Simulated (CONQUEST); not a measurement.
**CaTl: molecular dynamics (part 1 of 4)**

CaTl (Pm-3m, 2 atoms in the cell), computed with Kohn-Sham DFT of a periodic cell, PBE, PseudoDojo NC PBE, no spin polarisation (CONQUEST 1.3).

The structure derives from an entry of the Crystallography Open Database. It belongs to a series of runs on one base structure; here: volume scaled by 1.04.

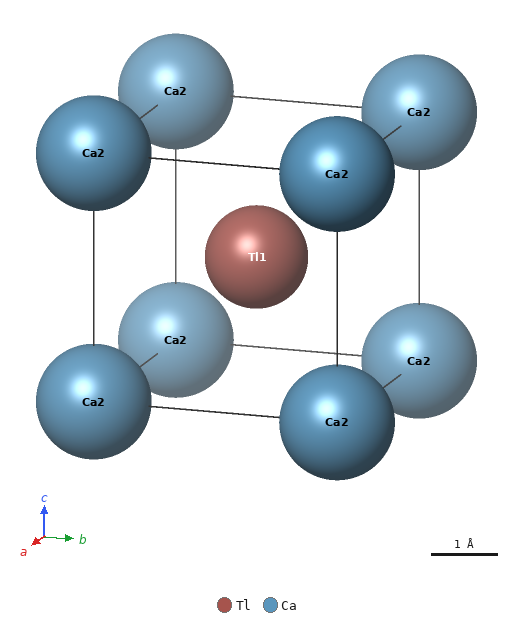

Fig. 1: The structure as given in the input (spheres-only view of the cell of the calculation, seen slightly off an axis; atoms are numbered from 1 in the order of the input).

### Input file
```
IO.Title CaTl
IO.Coordinates coords.dat
IO.FractionalAtomicCoords T
IO.Iprint 2
IO.Iprint_init 1
General.NumberOfSpecies 2
General.PseudopotentialType hamann
General.DistanceUnits A
AtomMove.TypeOfRun md
Grid.GridCutoff 80
DM.SolutionMethod diagon
Diag.MPMesh T
Diag.GammaCentred T
Diag.MPMeshX 5
Diag.MPMeshY 5
Diag.MPMeshZ 5
Diag.kT 0.00183747
minE.SCTolerance 1e-5
SC.MaxIters 100
IO.AtomChargeOutput T
AtomMove.NumSteps 20
AtomMove.WriteExtXYZ T
AtomMove.OutputFreq 1
AtomMove.WriteXSF F
AtomMove.IonTemperature 300
AtomMove.Timestep 2
MD.Ensemble nvt
General.RNGSeed 909
MD.Thermostat svr
MD.tauT 50
%block ChemicalSpeciesLabel
1 204.380 Tl
2 40.080 Ca
%endblock
```

Hardware: 1 thread of AMD EPYC (Zen 5), 16 GiB of memory available, shared host.

Command:
```bash
Conquest
```

### What the program printed
```
Simulation cell dimensions:     3.8976 A  x     3.8976 A  x     3.8976 A

      Atomic coordinates (A )
         Atom         X         Y         Z  Species
            1    3.6827    3.6827    3.6827        1
            2    0.0000    0.0000    0.0000        2

         Monkhorst-Pack mesh:   5 x   5 x   5 gamma-centred
        This calculation includes non-local pseudopotentials,
         with a maximum core radius of      9.72104605

    Job title: CaTl
    Job to be run: NVT MD run for    20 steps
      Initial ion temperature:   300.000K

    Ground state search:
      Support functions represented with PAO basis
      1:1 PAO to SF mapping
      Non-spin-polarised electrons
      Solving for the K matrix using diagonalisation
      Using Fermi-Dirac smearing

    Integration grid size:     32 x   32 x   32

    Integration grid spacing:  0.122 A  x 0.122 A  x 0.122 A

    Number of species:  2
    --------------------------------------------------------
    |   #  mass (au)  Charge (e)  SF Rad (A )  NSF  Label  |
    --------------------------------------------------------
    |   1    204.380      13.000        4.628   14  Tl     |
    |   2     40.080      10.000        5.359   13  Ca     |
    --------------------------------------------------------
          SCF tolerance:                 0.00001000
          SCF iterations:               100

    The functional used will be GGA PBE96

           radial cut-off to be used is taken to be max PAO cut-off radius for this species:    8.398695

           greatest ang. mom. for making density from PAOs:  2

           radial cut-off to be used is taken to be max PAO cut-off radius for this species:    9.721046

           greatest ang. mom. for making density from PAOs:  2
    Minimum blocs/proc is      512. Maximum blocs/proc is      512
    set_atom_dens: In set_atomic_density, electrons :      23.000000000000
 matrix_size & matrix_size_padH =           27          27

    Screened ion int: energy:     -73.695354171009 Ha

    md_run: starting MD run with     20 steps
    init_md: MD ensemble is nvt
    init_vel: initial kinetic energy is     300.000 K
    init_thermo: starting
    init_thermo: Thermostat type: svr
    init_thermo: Extended system: F
    init_thermo:Target temperature        T_ext =     300.00
    init_thermo:Coupling time period      tau_T =      50.00
    init_baro:Barostat type:   none
    init_baro:Extended system: F
      PulayMixSC: Starting Pulay mixing, A_up =  0.500 A_dn =  0.500
      PulayMixSC: Spin non-polarised calculation.
          Harris-Foulkes Energy            :       -99.537597930469929 Ha
          Free Energy (E-TS)               :       -99.538118849079709 Ha
      PulayMixSC: Pulay iteration     1 residual:              0.25010E-02
          Harris-Foulkes Energy            :       -99.529409074945761 Ha
          Free Energy (E-TS)               :       -99.529988548702207 Ha
      PulayMixSC: Pulay iteration     2 residual:              0.50791E-03
          Harris-Foulkes Energy            :       -99.529369325381552 Ha
          Free Energy (E-TS)               :       -99.529946412116800 Ha
      PulayMixSC: Pulay iteration     3 residual:              0.20653E-03
          Harris-Foulkes Energy            :       -99.529397770447247 Ha
          Free Energy (E-TS)               :       -99.529974989612384 Ha
      PulayMixSC: Pulay iteration     4 residual:              0.53239E-04
          Harris-Foulkes Energy            :       -99.529400040255453 Ha
          Free Energy (E-TS)               :       -99.529976527109383 Ha
      PulayMixSC: Pulay iteration     5 residual:              0.23896E-05
      PulayMixSC: Reached SCF tolerance of  0.23896E-05 after      5 iterations
      | Number of electrons      =        23.000052
      | GS Energy as E-(1/2)TS   =       -99.529688283682418 Ha
      | Free Energy as E-TS      =       -99.529976527109383 Ha
      |* Harris-Foulkes energy   =       -99.529400040255453 Ha
      |* DFT total energy        =       -99.529400031728059 Ha

      force: Maximum force :        0.00000000(Ha/A ) on atom         2 in z direction
      force: Force Residual:        0.00000000 Ha/A
      force: Total stress:         -1.02352492    -1.02352492    -1.02352492 GPa
      force: Average pressure:      1.02352492 GPa

      get_E_and_F: Change in energy during last step of electronic optimisation: -0.22698E-05

    MD step:      0 KE:         0.00285009 Ha IntEnergy:         -99.52940004 Ha TotalEnergy:         -99.52654995 Ha
    Ionic temperature       :    300.00000000 K
    write_md_data: starting

    md_run: iteration     1
    integrate_pt: first call
    update_pos_and_box: starting

    Screened ion int: energy:     -73.695292731848 Ha

      PulayMixSC: Starting Pulay mixing, A_up =  0.500 A_dn =  0.500
      PulayMixSC: Spin non-polarised calculation.
          Harris-Foulkes Energy            :       -99.529396813122290 Ha
          Free Energy (E-TS)               :       -99.529971782864422 Ha
      PulayMixSC: Pulay iteration     1 residual:              0.15272E-04
          Harris-Foulkes Energy            :       -99.529396270420875 Ha
          Free Energy (E-TS)               :       -99.529971387839680 Ha
      PulayMixSC: Pulay iteration     2 residual:              0.43060E-05
      PulayMixSC: Reached SCF tolerance of  0.43060E-05 after      2 iterations
      | Number of electrons      =        23.000027
      | GS Energy as E-(1/2)TS   =       -99.529683829130278 Ha
      | Free Energy as E-TS      =       -99.529971387839680 Ha
      |* Harris-Foulkes energy   =       -99.529396270420875 Ha
      |* DFT total energy        =       -99.529396258761750 Ha

      force: Maximum force :        0.00106222(Ha/A ) on atom         1 in z direction
      force: Force Residual:        0.00087536 Ha/A
      force: Total stress:         -1.04188804    -1.03882593    -1.04668680 GPa
      force: Average pressure:      1.04246692 GPa

      get_E_and_F: Change in energy during last step of electronic optimisation:  0.54270E-06
    integrate_pt: second call

    MD step:      1 KE:         0.00284629 Ha IntEnergy:         -99.52939627 Ha TotalEnergy:         -99.52654998 Ha
    Ionic temperature       :    299.59970532 K
    Maximum force:               0.00106222 Ha/A
    Force Residual:              0.00087536 Ha/A
    Energy change:               0.00000377 Ha
    Conserved quantity H'   :    -99.52654998 Ha
    Components of conserved quantity
    Kinetic energy          :      0.00284629 Ha
    Potential energy        :    -99.52939627 Ha
    SVR energy              :      0.00134666 Ha

      Simulation cell dimensions:     3.8976 A  x     3.8976 A  x     3.8976 A

      Atomic coordinates (A )
         Atom         X         Y         Z  Species
            1    3.6842    3.6821    3.6865        1
            2    7.3578    0.0030    7.3460        2
    get_T_and_KE: KE:     0.002173 Ha
    get_T_and_KE: T:    228.724877 K
    get_P_and_stress:  P:     1.149132 GPa
    get_P_and_stress: PV:     0.000000 Ha
    write_md_data: starting

    md_run: iteration     2
    integrate_pt: first call
    update_pos_and_box: starting

    Screened ion int: energy:     -73.695138747842 Ha

      PulayMixSC: Starting Pulay mixing, A_up =  0.500 A_dn =  0.500
      PulayMixSC: Spin non-polarised calculation.
          Harris-Foulkes Energy            :       -99.529383658060979 Ha
          Free Energy (E-TS)               :       -99.529955343513720 Ha
      PulayMixSC: Pulay iteration     1 residual:              0.11929E-04
          Harris-Foulkes Energy            :       -99.529383238848652 Ha
          Free Energy (E-TS)               :       -99.529955078711666 Ha
      PulayMixSC: Pulay iteration     2 residual:              0.36354E-05
      PulayMixSC: Reached SCF tolerance of  0.36354E-05 after      2 iterations
      | Number of electrons      =        23.000026
      | GS Energy as E-(1/2)TS   =       -99.529669158780166 Ha
      | Free Energy as E-TS      =       -99.529955078711666 Ha
      |* Harris-Foulkes energy   =       -99.529383238848652 Ha
      |* DFT total energy        =       -99.529383232510654 Ha

      force: Maximum force :        0.00159997(Ha/A ) on atom         1 in z direction
      force: Force Residual:        0.00170643 Ha/A
      force: Total stress:         -1.05307420    -1.04482160    -1.08609653 GPa
      force: Average pressure:      1.06133078 GPa

      get_E_and_F: Change in energy during last step of electronic optimisation:  0.41921E-06
    integrate_pt: second call

    MD step:      2 KE:         0.00215978 Ha IntEnergy:         -99.52938324 Ha TotalEnergy:         -99.52722346 Ha
    Ionic temperature       :    227.33796138 K
    Maximum force:               0.00159997 Ha/A
    Force Residual:              0.00170643 Ha/A
    Energy change:               0.00001303 Ha
    Conserved quantity H'   :    -99.52587680 Ha
    Components of conserved quantity
    Kinetic energy          :      0.00215978 Ha
    Potential energy        :    -99.52938324 Ha
    SVR energy              :      0.00128740 Ha

      Simulation cell dimensions:     3.8976 A  x     3.8976 A  x     3.8976 A

      Atomic coordinates (A )
         Atom         X         Y         Z  Species
            1    3.6855    3.6816    3.6899        1
            2    7.3511    0.0055    7.3290        2
    get_T_and_KE: KE:     0.002189 Ha
    get_T_and_KE: T:    230.456790 K
    get_P_and_stress:  P:     1.168803 GPa
    get_P_and_stress: PV:     0.000000 Ha
    write_md_data: starting

    md_run: iteration     3
    integrate_pt: first call
    update_pos_and_box: starting

    Screened ion int: energy:     -73.694890544766 Ha

      PulayMixSC: Starting Pulay mixing, A_up =  0.500 A_dn =  0.500
      PulayMixSC: Spin non-polarised calculation.
          Harris-Foulkes Energy            :       -99.529361515122673 Ha
          Free Energy (E-TS)               :       -99.529928093179208 Ha
      PulayMixSC: Pulay iteration     1 residual:              0.12100E-04
          Harris-Foulkes Energy            :       -99.529361350711042 Ha
          Free Energy (E-TS)               :       -99.529928149726899 Ha
      PulayMixSC: Pulay iteration     2 residual:              0.36195E-05
      PulayMixSC: Reached SCF tolerance of  0.36195E-05 after      2 iterations
      | Number of electrons      =        23.000025
      | GS Energy as E-(1/2)TS   =       -99.529644750218978 Ha
      | Free Energy as E-TS      =       -99.529928149726899 Ha
      |* Harris-Foulkes energy   =       -99.529361350711042 Ha
      |* DFT total energy        =       -99.529361343817541 Ha

      force: Maximum force :        0.00234999(Ha/A ) on atom         2 in z direction
      force: Force Residual:        0.00247284 Ha/A
      force: Total stress:         -1.04239137    -1.05722182    -1.09203866 GPa
      force: Average pressure:      1.06388395 GPa

      get_E_and_F: Change in energy during last step of electronic optimisation:  0.16441E-06
    integrate_pt: second call

    MD step:      3 KE:         0.00216493 Ha IntEnergy:         -99.52936135 Ha TotalEnergy:         -99.52719642 Ha
    Ionic temperature       :    227.88042541 K
    Maximum force:               0.00234999 Ha/A
    Force Residual:              0.00247284 Ha/A
    Energy change:               0.00002189 Ha
    Conserved quantity H'   :    -99.52590902 Ha
    Components of conserved quantity
    Kinetic energy          :      0.00216493 Ha
    Potential energy        :    -99.52936135 Ha
    SVR energy              :      0.00105239 Ha

      Simulation cell dimensions:     3.8976 A  x     3.8976 A  x     3.8976 A

      Atomic coordinates (A )
         Atom         X         Y         Z  Species
            1    3.6869    3.6811    3.6932        1
            2    7.3444    0.0081    7.3120        2
    get_T_and_KE: KE:     0.002282 Ha
    get_T_and_KE: T:    240.249305 K
    get_P_and_stress:  P:     1.175923 GPa
    get_P_and_stress: PV:     0.000000 Ha
    write_md_data: starting

    md_run: iteration     4
    integrate_pt: first call
    update_pos_and_box: starting

    Screened ion int: energy:     -73.694540556522 Ha

      PulayMixSC: Starting Pulay mixing, A_up =  0.500 A_dn =  0.500
      PulayMixSC: Spin non-polarised calculation.
          Harris-Foulkes Energy            :       -99.529333114356774 Ha
          Free Energy (E-TS)               :       -99.529892931421969 Ha
      PulayMixSC: Pulay iteration     1 residual:              0.12095E-04
          Harris-Foulkes Energy            :       -99.529332493531015 Ha
          Free Energy (E-TS)               :       -99.529892581499638 Ha
      PulayMixSC: Pulay iteration     2 residual:              0.36143E-05
      PulayMixSC: Reached SCF tolerance of  0.36143E-05 after      2 iterations
      | Number of electrons      =        23.000024
      | GS Energy as E-(1/2)TS   =       -99.529612537515334 Ha
      | Free Energy as E-TS      =       -99.529892581499638 Ha
      |* Harris-Foulkes energy   =       -99.529332493531015 Ha
      |* DFT total energy        =       -99.529332486481721 Ha

      force: Maximum force :        0.00287752(Ha/A ) on atom         1 in z direction
      force: Force Residual:        0.00307223 Ha/A
      force: Total stress:         -1.03241285    -1.02793944    -1.06467126 GPa
      force: Average pressure:      1.04167452 GPa

      get_E_and_F: Change in energy during last step of electronic optimisation:  0.62083E-06
    integrate_pt: second call

    MD step:      4 KE:         0.00224950 Ha IntEnergy:         -99.52933249 Ha TotalEnergy:         -99.52708299 Ha
    Ionic temperature       :    236.78211048 K
    Maximum force:               0.00287752 Ha/A
    Force Residual:              0.00307223 Ha/A
    Energy change:               0.00002886 Ha
    Conserved quantity H'   :    -99.52603061 Ha
    Components of conserved quantity
    Kinetic energy          :      0.00224950 Ha
    Potential energy        :    -99.52933249 Ha
    SVR energy              :     -0.00051436 Ha

      Simulation cell dimensions:     3.8976 A  x     3.8976 A  x     3.8976 A

      Atomic coordinates (A )
         Atom         X         Y         Z  Species
            1    3.6882    3.6806    3.6966        1
            2    7.3375    0.0108    7.2947        2
    get_T_and_KE: KE:     0.003033 Ha
    get_T_and_KE: T:    319.239698 K
    get_P_and_stress:  P:     1.190550 GPa
    get_P_and_stress: PV:     0.000000 Ha
    write_md_data: starting

    md_run: iteration     5
    integrate_pt: first call
    update_pos_and_box: starting

    Screened ion int: energy:     -73.694015872756 Ha

      PulayMixSC: Starting Pulay mixing, A_up =  0.500 A_dn =  0.500
      PulayMixSC: Spin non-polarised calculation.
          Harris-Foulkes Energy            :       -99.529293593652284 Ha
          Free Energy (E-TS)               :       -99.529844131846218 Ha
      PulayMixSC: Pulay iteration     1 residual:              0.13742E-04
          Harris-Foulkes Energy            :       -99.529292776414295 Ha
          Free Energy (E-TS)               :       -99.529843669845619 Ha
      PulayMixSC: Pulay iteration     2 residual:              0.40753E-05
      PulayMixSC: Reached SCF tolerance of  0.40753E-05 after      2 iterations
      | Number of electrons      =        23.000024
      | GS Energy as E-(1/2)TS   =       -99.529568223129957 Ha
      | Free Energy as E-TS      =       -99.529843669845619 Ha
      |* Harris-Foulkes energy   =       -99.529292776414295 Ha
      |* DFT total energy        =       -99.529292766853104 Ha

      force: Maximum force :        0.00371343(Ha/A ) on atom         1 in z direction
      force: Force Residual:        0.00381325 Ha/A
      force: Total stress:         -1.05754101    -0.99080444    -1.07706074 GPa
      force: Average pressure:      1.04180206 GPa

      get_E_and_F: Change in energy during last step of electronic optimisation:  0.81724E-06
    integrate_pt: second call
```

The PBE dynamics run behind this took 2.3 min on one thread of AMD EPYC 9R45 (Zen 5). The machine was shared, so the time is rough.
